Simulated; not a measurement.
# Run report: NiSe, density-of-states calculation (part 3 of 4)

NiSe (P6₃/mmc, 4 atoms in the cell); DFT HSE06 form with screening 0.1 1/A, scalar-relativistic, plane waves, PAW, spin-polarised; cutoff 420 eV, 6×6×4 k-mesh, Gaussian smearing of 0.05 eV, collinear spins. The structure derives from an entry of the Crystallography Open Database.

Geometry of the input (Å; fractional positions):
```
3.7040  0.0000  0.0000
-1.8520  3.2078  0.0000
0.0000  0.0000  5.2333
Ni 0.0000  0.0000  0.0000
Ni 0.0000  0.0000  0.5000
Se 0.3333  0.6667  0.2500
Se 0.6667  0.3333  0.7500
```

**Output, continued**
```
Exchange kernel: α = 0.2500, screened, ω = 0.1000 Å⁻¹, Wigner–Seitz truncation, v(0) = 3937.2112 eV·Å³, q-mesh 6×6×4, nearest image of the exchange supercell L = 20.93 Å, pair-density grid 15×15×24, without the augmentation charges, whose exchange is taken in its separable form by FFT convolution over the k-point mesh (sized by the pseudopotential files, 24×24×36 at the most), smooth part of the exact exchange by density-matrix convolution
Frozen-core exchange: fock
preconditioner: auto → Kerker (q_TF=auto, 2.769 Å⁻¹)  [metal: Δε(μ)=0.013 eV  Ē_g=15.350 eV  σ=0.050 eV  W_gap=0.15  n_scr=22 (ndim 8)  ℏωp=26.6 eV  f_vac=0.023  D(μ)=4.30/eV (n_scr^D=40)]
spin=Collinear: Kerker preconditioning applied to the charge; magnetization (m = ρ↑ − ρ↓) channel mixes plain (no charge-response kernel on spin).
preconditioner: auto → none  [insulator: Δε(μ)=0.069 eV  Ē_g=15.412 eV  σ=0.050 eV  W_gap=0.67  n_scr=22 (ndim 8)  ℏωp=26.6 eV  f_vac=0.023  D(μ)=3.14/eV (n_scr^D=22)]
SCF 15 converged in 10 iterations: F = -22617.882584 eV  dr2 = 2.48e-10
  Residual-converged pass: ⟨swp⟩=3.0  Hψ=3935  notcnv=0  max |occ|·‖R‖ = 2.4e-6 eV (tolerance 2.4e-6 eV)  dr2=2.23e-10  dr2_m=9.97e-11  dr2_onsite=9.31e-11  max |Δocc| = 8.9e-11
hybrid outer 14: dexx = +5.271e-2 eV, tail = 2.12e0 eV, first dr2_mag = 1.41e-1 eV (risen), magnetization grown 1.0951 times (not accepted), Δε = 3.68e-1 eV (about 1.77e1 eV left of the loop's levels), ΔF = 3.24e-17 eV/Å (tail 3.19e-15)
Exchange kernel: α = 0.2500, screened, ω = 0.1000 Å⁻¹, Wigner–Seitz truncation, v(0) = 3937.2112 eV·Å³, q-mesh 6×6×4, nearest image of the exchange supercell L = 20.93 Å, pair-density grid 15×15×24, without the augmentation charges, whose exchange is taken in its separable form by FFT convolution over the k-point mesh (sized by the pseudopotential files, 24×24×36 at the most), smooth part of the exact exchange by density-matrix convolution
Frozen-core exchange: fock
preconditioner: auto → none  [insulator: Δε(μ)=0.064 eV  Ē_g=15.523 eV  σ=0.050 eV  W_gap=0.63  n_scr=22 (ndim 8)  ℏωp=26.6 eV  f_vac=0.023  D(μ)=0.83/eV (n_scr^D=2)]
preconditioner: auto → Kerker (q_TF=auto, 2.769 Å⁻¹)  [metal: Δε(μ)=0.031 eV  Ē_g=15.810 eV  σ=0.050 eV  W_gap=0.32  n_scr=22 (ndim 8)  ℏωp=26.6 eV  f_vac=0.023  D(μ)=1.96/eV (n_scr^D=20)]
spin=Collinear: Kerker preconditioning applied to the charge; magnetization (m = ρ↑ − ρ↓) channel mixes plain (no charge-response kernel on spin).
SCF 16 converged in 10 iterations: F = -22618.035667 eV  dr2 = 7.04e-8
hybrid outer 15: dexx = +9.734e-2 eV, tail = 1.96e1 eV, Δε = 9.52e-1 eV (about 1.89e2 eV left of the loop's levels)
Exchange kernel: α = 0.2500, screened, ω = 0.1000 Å⁻¹, Wigner–Seitz truncation, v(0) = 3937.2112 eV·Å³, q-mesh 6×6×4, nearest image of the exchange supercell L = 20.93 Å, pair-density grid 15×15×24, without the augmentation charges, whose exchange is taken in its separable form by FFT convolution over the k-point mesh (sized by the pseudopotential files, 24×24×36 at the most), smooth part of the exact exchange by density-matrix convolution
Frozen-core exchange: fock
preconditioner: auto → Kerker (q_TF=auto, 2.769 Å⁻¹)  [metal: Δε(μ)=0.029 eV  Ē_g=15.749 eV  σ=0.050 eV  W_gap=0.32  n_scr=22 (ndim 8)  ℏωp=26.6 eV  f_vac=0.023  D(μ)=0.74/eV (n_scr^D=2)]
spin=Collinear: Kerker preconditioning applied to the charge; magnetization (m = ρ↑ − ρ↓) channel mixes plain (no charge-response kernel on spin).
SCF 17 converged in 9 iterations: F = -22618.159952 eV  dr2 = 1.43e-9
  Residual-converged pass: ⟨swp⟩=2.9  Hψ=3714  notcnv=0  max |occ|·‖R‖ = 2.4e-6 eV (tolerance 2.4e-6 eV)  dr2=1.32e-9  dr2_m=1.37e-10  dr2_onsite=6.49e-10  max |Δocc| = 6.7e-12
hybrid outer 16: dexx = +1.398e-2 eV, tail = 3.67e-2 eV, magnetization grown 1.0240 times (not accepted), Δε = 5.22e-1 eV (about 8.91e-1 eV left of the loop's levels)
Exchange kernel: α = 0.2500, screened, ω = 0.1000 Å⁻¹, Wigner–Seitz truncation, v(0) = 3937.2112 eV·Å³, q-mesh 6×6×4, nearest image of the exchange supercell L = 20.93 Å, pair-density grid 15×15×24, without the augmentation charges, whose exchange is taken in its separable form by FFT convolution over the k-point mesh (sized by the pseudopotential files, 24×24×36 at the most), smooth part of the exact exchange by density-matrix convolution
Frozen-core exchange: fock
preconditioner: auto → none  [insulator: Δε(μ)=0.072 eV  Ē_g=15.805 eV  σ=0.050 eV  W_gap=0.64  n_scr=22 (ndim 8)  ℏωp=26.6 eV  f_vac=0.023  D(μ)=0.67/eV (n_scr^D=2)]
preconditioner: auto → Kerker (q_TF=auto, 2.769 Å⁻¹)  [metal: Δε(μ)=0.045 eV  Ē_g=15.824 eV  σ=0.050 eV  W_gap=0.45  n_scr=22 (ndim 8)  ℏωp=26.6 eV  f_vac=0.023  D(μ)=0.80/eV (n_scr^D=2)]
spin=Collinear: Kerker preconditioning applied to the charge; magnetization (m = ρ↑ − ρ↓) channel mixes plain (no charge-response kernel on spin).
SCF 18 converged in 8 iterations: F = -22618.177957 eV  dr2 = 2.57e-10
  Residual-converged pass: ⟨swp⟩=2.5  Hψ=3383  notcnv=0  max |occ|·‖R‖ = 2.4e-6 eV (tolerance 2.4e-6 eV)  dr2=2.61e-10  dr2_m=2.25e-10  dr2_onsite=9.12e-10  max |Δocc| = 7.3e-13
hybrid outer 17: dexx = +3.403e-3 eV, tail = 1.82e-2 eV, magnetization grown 1.0125 times (not accepted), Δε = 2.07e-1 eV (about 5.84e-1 eV left of the loop's levels), ΔF = 3.70e-17 eV/Å (tail 6.31e-16)
Exchange kernel: α = 0.2500, screened, ω = 0.1000 Å⁻¹, Wigner–Seitz truncation, v(0) = 3937.2112 eV·Å³, q-mesh 6×6×4, nearest image of the exchange supercell L = 20.93 Å, pair-density grid 15×15×24, without the augmentation charges, whose exchange is taken in its separable form by FFT convolution over the k-point mesh (sized by the pseudopotential files, 24×24×36 at the most), smooth part of the exact exchange by density-matrix convolution
Frozen-core exchange: fock
preconditioner: auto → none  [insulator: Δε(μ)=0.145 eV  Ē_g=15.835 eV  σ=0.050 eV  W_gap=0.68  n_scr=22 (ndim 8)  ℏωp=26.6 eV  f_vac=0.023  D(μ)=0.26/eV (n_scr^D=0)]
SCF 19 converged in 6 iterations: F = -22618.184077 eV  dr2 = 1.37e-9
  Residual-converged pass: ⟨swp⟩=3.2  Hψ=4363  notcnv=0  max |occ|·‖R‖ = 2.4e-6 eV (tolerance 2.4e-6 eV)  dr2=1.30e-9  dr2_m=1.56e-9  dr2_onsite=3.16e-9  max |Δocc| = 6.4e-11
hybrid outer 18: dexx = +1.830e-3 eV, tail = 6.38e-3 eV, magnetization grown 1.0084 times (not accepted), Δε = 1.15e-1 eV (about 2.45e-1 eV left of the loop's levels), ΔF = 4.16e-17 eV/Å (tail 4.11e-16)
Exchange kernel: α = 0.2500, screened, ω = 0.1000 Å⁻¹, Wigner–Seitz truncation, v(0) = 3937.2112 eV·Å³, q-mesh 6×6×4, nearest image of the exchange supercell L = 20.93 Å, pair-density grid 15×15×24, without the augmentation charges, whose exchange is taken in its separable form by FFT convolution over the k-point mesh (sized by the pseudopotential files, 24×24×36 at the most), smooth part of the exact exchange by density-matrix convolution
Frozen-core exchange: fock
preconditioner: auto → none  [insulator: Δε(μ)=0.188 eV  Ē_g=15.852 eV  σ=0.050 eV  W_gap=0.50  n_scr=22 (ndim 8)  ℏωp=26.6 eV  f_vac=0.023  D(μ)=0.16/eV (n_scr^D=0)]
SCF 20 stopped early in 3 iterations: F = -22618.187120 eV  dr2 = 1.03e-4
hybrid outer 19: dexx = +5.995e-4 eV, tail = 2.45e-3 eV, Δε = 1.40e-1 eV (about 2.80e-1 eV left of the loop's levels)
Exchange kernel: α = 0.2500, screened, ω = 0.1000 Å⁻¹, Wigner–Seitz truncation, v(0) = 3937.2112 eV·Å³, q-mesh 6×6×4, nearest image of the exchange supercell L = 20.93 Å, pair-density grid 15×15×24, without the augmentation charges, whose exchange is taken in its separable form by FFT convolution over the k-point mesh (sized by the pseudopotential files, 24×24×36 at the most), smooth part of the exact exchange by density-matrix convolution
Frozen-core exchange: fock
preconditioner: auto → none  [insulator: Δε(μ)=0.255 eV  Ē_g=15.861 eV  σ=0.050 eV  W_gap=0.50  n_scr=22 (ndim 8)  ℏωp=26.6 eV  f_vac=0.023  D(μ)=0.16/eV (n_scr^D=0)]
SCF 21 converged in 13 iterations: F = -22618.187305 eV  dr2 = 3.59e-9
  Residual-converged pass: ⟨swp⟩=2.0  Hψ=2709  notcnv=0  max |occ|·‖R‖ = 2.4e-6 eV (tolerance 2.4e-6 eV)  dr2=3.60e-9  dr2_m=3.27e-10  dr2_onsite=1.24e-9  max |Δocc| = 2.4e-13
hybrid outer 20: dexx = +1.916e-4 eV, tail = 1.09e-5 eV, magnetization grown 1.0048 times (not accepted), Δε = 2.83e-2 eV (about 1.22e-2 eV left of the loop's levels)
Exchange kernel: α = 0.2500, screened, ω = 0.1000 Å⁻¹, Wigner–Seitz truncation, v(0) = 3937.2112 eV·Å³, q-mesh 6×6×4, nearest image of the exchange supercell L = 20.93 Å, pair-density grid 15×15×24, without the augmentation charges, whose exchange is taken in its separable form by FFT convolution over the k-point mesh (sized by the pseudopotential files, 24×24×36 at the most), smooth part of the exact exchange by density-matrix convolution
Frozen-core exchange: fock
SCF iter   1: F=—  HF=-22618.187304 eV  |F-HF|=—  |Δ(HF+E_count)|=         —  Δρ=4.30e-6 (↑1.13e-6 ↓4.30e-6)  dr2=1.71e-8  dr2_m=1.72e-9  M=4.000 μB ∫|m|=4.076 μB  β_m=0.30  ethr=3.65e-9  ⟨swp⟩=3.5  Hψ=4467  notcnv=0
preconditioner: auto → none  [insulator: Δε(μ)=0.259 eV  Ē_g=15.864 eV  σ=0.050 eV  W_gap=0.50  n_scr=22 (ndim 8)  ℏωp=26.6 eV  f_vac=0.023  D(μ)=0.16/eV (n_scr^D=0)]
SCF iter   2: F=-22618.187304 eV  HF=-22618.187304 eV  |F-HF|=2.89e-9  |Δ(HF+E_count)|=   1.04e-8  Δρ=4.50e-6 (↑1.23e-6 ↓4.50e-6)  dr2=6.56e-9  dr2_m=2.38e-9  M=4.000 μB ∫|m|=4.076 μB  ethr=1.66e-11  ⟨swp⟩=4.1  Hψ=4550  notcnv=0  defer=2
SCF 22 converged in 2 iterations: F = -22618.187304 eV  dr2 = 6.56e-9
  Residual-converged pass: ⟨swp⟩=2.8  Hψ=3534  notcnv=0  max |occ|·‖R‖ = 2.4e-6 eV (tolerance 2.4e-6 eV)  dr2=6.56e-9  dr2_m=2.38e-9  dr2_onsite=3.77e-9  max |Δocc| = 1.0e-13
```

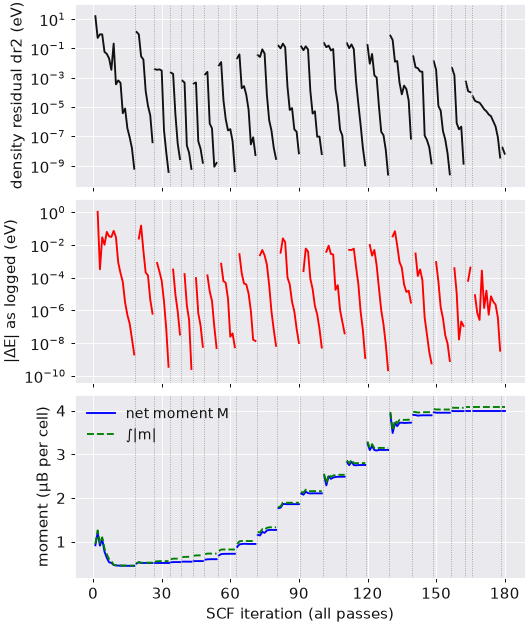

Figure 1. Convergence of the self-consistent field: density residual dr2, size of the energy change and magnetic moment against the SCF iteration. The run starts with a semilocal functional; after that each stretch between dotted lines is one SCF of the hybrid functional between two exact rebuilds of the exchange operator by the outer loop. Early passes are stopped at a loose threshold. The 22 passes take 2 to 18 iterations each, 180 in all. The net moment goes from 0.9 to 4.0 μB per cell.

```
hybrid outer 21: dexx = +1.763e-8 eV, tail = 4.14e-8 eV, Δε = 3.54e-4 eV (about 3.02e-4 eV left of the loop's levels), ΔF = 3.24e-17 eV/Å (tail 2.08e-17)
this state was not tested for a lower state beside it, because the functional holds exact exchange (a hybrid, or Hartree-Fock), whose exchange loop this test does not read (fock_operator); the stability check (scf.self_checks: high) cannot read this state: a pseudopotential is PAW: the check reads norm-conserving sets alone
hybrid SCF converged: 21 outer / 162 inner (+18 warm-up), last move |dexx| = 1.76e-8 eV, tail = 4.14e-8 eV
Magnetization: 4.0000 μB (36.0000 up, 32.0000 down)
Absolute magnetization: 4.0333 μB (∫|ρ↑−ρ↓|, with the PAW one-centre terms)
Spin contamination: 0.0154 ħ² per cell (⟨S²⟩ above its minimum at these occupations)
Per-site moments (μB) at R_I (Å): [(1.5558061395290486, 1.0341355279111777), (1.5558061395290481, 1.0341355279111777), (0.31059774095817144, 1.0341355279111777), (0.3105977409581717, 1.034135527911178)]
Free energy (F): -22618.187304 eV
Frozen-core exchange: fock
Harris-Foulkes:  -22618.187304 eV  (|F-HF|=2.89e-9)
Internal energy: -22618.187105 eV  (E = F + TS)
E sigma→0 (E₀):  -22618.187204 eV
Entropy (-TS):   -0.000199 eV (-0.050 meV/atom)
Fermi energy:    14.171179 eV
--- Per-component energies (eV) ---
  E_band       = -1579.160400
  E_kinetic    = 797.887334
  E_local      = -12134.983108  (includes V_loc(G=0)·N_el)
  E_nonlocal   = 95.203609
  E_hartree    = 5471.996568
  E_xc         = -297.485121
  E_vxc        = -325.860596  (∫ρ·V_xc dr)
  E_exx        = -345.930674  (= α·E_x^exact, valence–valence)
  E_paw        = -6823.382729  (= ΣΔE_a)
  E_vpaw       = -263.540697  (= ΣTr[D̂ρ^β])
  E_aug_tail   = -0.000162  (compensation charges beyond the density's cutoff)
  E_ewald      = -9378.913253
  E_core_change = -2.579570  (= ΣΔE_core)
  E_smearing   = -0.000199  (= −TS)
  E_closure    = 0.000002  (closes the sum)
  Σ components = -22618.187304   (vs F -22618.187304, Δ=0.00e0)
--- Forces (eV/Å), atoms counted from 1 ---
  atom   1  Ni    -0.00000000    -0.00000000     0.00000000
  atom   2  Ni    -0.00000000     0.00000000     0.00000000
  atom   3  Se    -0.00000000     0.00000000     0.00000000
  atom   4  Se    -0.00000000    -0.00000000     0.00000000
  max |Σ_I F_I| component: 1.39e-17 eV/Å
--- Stress (GPa, compression-positive) ---
        9.313835      -0.000000       0.000000
       -0.000000       9.313835       0.000000
        0.000000       0.000000      18.840475
  P = ⅓ Tr σ = 12.4894 GPa (124.894 kbar)
--- Band table (eV; the first three rows and the last of 42) ---
  k-point 0 ↑: bands = ["-98.4735", "-98.4676", "-57.3812", "-57.3812", "-57.3752", "-57.3752", "-57.3108", "-57.2414", "-37.9953", "-37.9953", "-37.9952", "-37.9952", "-37.9655", "-37.9655", "-37.9626", "-37.9626", "-37.9474", "-37.9472", "-3.5565", "-0.8008", "5.2219", "5.7205", "5.7205", "7.0296", "7.0296", "7.0415", "7.6189", "7.6189", "8.2815", "8.2815", "9.9222", "11.9408", "11.9408", "13.2295", "13.2295", "13.7486", "17.1362", "17.6593", "20.8243", "20.8243", "24.2979", "24.2979", "24.9809", "25.0022", "25.0022", "25.2992", "25.4101", "25.4101"]
  k-point 1 ↑: bands = ["-98.4726", "-98.4684", "-57.3803", "-57.3803", "-57.3761", "-57.3761", "-57.3006", "-57.2516", "-37.9953", "-37.9953", "-37.9952", "-37.9952", "-37.9650", "-37.9650", "-37.9630", "-37.9630", "-37.9474", "-37.9472", "-3.2744", "-1.4125", "5.8754", "5.8754", "6.1091", "6.7876", "6.7876", "7.2023", "7.7092", "7.7092", "8.1729", "8.1729", "9.7382", "12.2340", "12.2361", "12.2361", "13.1285", "13.1285", "17.6664", "18.5887", "20.6607", "20.6607", "22.2908", "22.2908", "24.1885", "24.4878", "26.3039", "26.6264", "26.6264", "27.7432"]
  k-point 2 ↑: bands = ["-98.4705", "-98.4705", "-57.3782", "-57.3782", "-57.3782", "-57.3782", "-57.2762", "-57.2762", "-37.9953", "-37.9953", "-37.9953", "-37.9953", "-37.9640", "-37.9640", "-37.9640", "-37.9640", "-37.9473", "-37.9473", "-2.4811", "-2.4811", "6.2903", "6.2903", "6.2903", "6.2903", "7.2789", "7.2789", "7.9335", "7.9335", "7.9335", "7.9335", "10.1591", "10.1591", "12.7772", "12.7772", "12.7772", "12.7772", "18.7261", "18.7261", "20.9475", "20.9475", "20.9475", "20.9475", "23.3689", "23.3689", "28.0582", "28.0582", "29.4655", "29.4655"]
  k-point 20 ↓: bands = ["-95.9483", "-95.9483", "-54.6553", "-54.6553", "-54.6238", "-54.6238", "-54.6226", "-54.6226", "-37.9260", "-37.9260", "-37.9260", "-37.9260", "-37.8891", "-37.8891", "-37.8890", "-37.8890", "-37.8718", "-37.8718", "-0.5368", "-0.5368", "6.7696", "6.7696", "7.1516", "7.1516", "9.1856", "9.1856", "9.2955", "9.2955", "10.1427", "10.1427", "10.7134", "10.7134", "14.7661", "14.7661", "17.7464", "17.7464", "20.7787", "20.7787", "21.5472", "21.5472", "23.7475", "23.7475", "24.8852", "24.8852", "26.6936", "26.6936", "32.2380", "32.2380"]
--- Löwdin populations: 4 sites ---
  site symbol       q [e]    m [muB]
     0     Ni     17.0827     1.4716
     1     Ni     17.0827     1.4716
     2     Se     16.7457     0.5276
     3     Se     16.7457     0.5276
  spilling = 0.005049 (of n_electrons = 68.000000)
```

**File populations.tsv**
```
# site	symbol	l	j	q_up	q_dn
# orbitals = lowdin
# n_electrons = 68.000000
# spilling = 0.005049
0	Ni	0_3S	-	0.998410	0.998473
0	Ni	0_4S	-	0.300186	0.290638
0	Ni	1_3P	-	2.999663	2.999202
0	Ni	2_3D	-	4.978878	3.517212
1	Ni	0_3S	-	0.998410	0.998473
1	Ni	0_4S	-	0.300186	0.290638
1	Ni	1_3P	-	2.999663	2.999202
1	Ni	2_3D	-	4.978878	3.517212
2	Se	0_4S	-	0.943490	0.892854
2	Se	1_4P	-	2.693169	2.216274
2	Se	2_3D	-	4.999967	4.999917
3	Se	0_4S	-	0.943490	0.892854
3	Se	1_4P	-	2.693169	2.216274
3	Se	2_3D	-	4.999967	4.999917
```

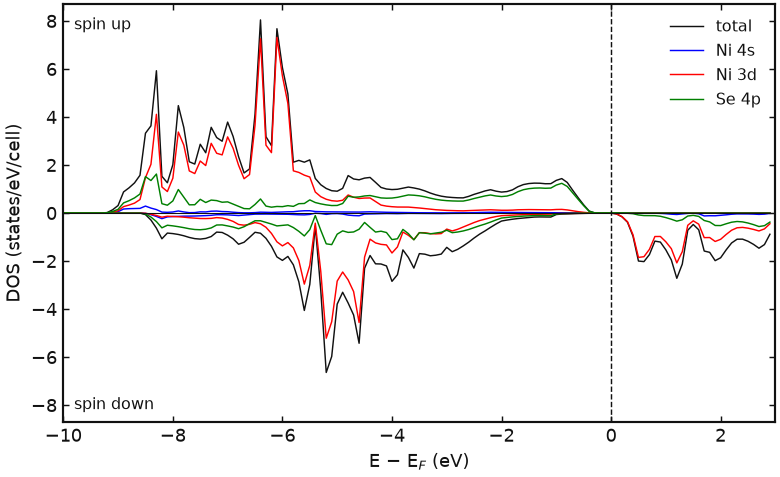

Figure 2. Density of states (projected on Löwdin-orthogonalised atomic shells), with energies from the Fermi level.

Timing: the run behind this (4 atoms in its input) took 3 min of wall time on 4 threads of Arm Neoverse V2, with a peak memory of 2 GiB. Command: `dft run input.yaml --threads 4 --pin off --max-ram 8192MiB --backend cpu --events-out ev --progress --plain --runs-dir out`. The host was shared, so the time is rough. The program was a development build.
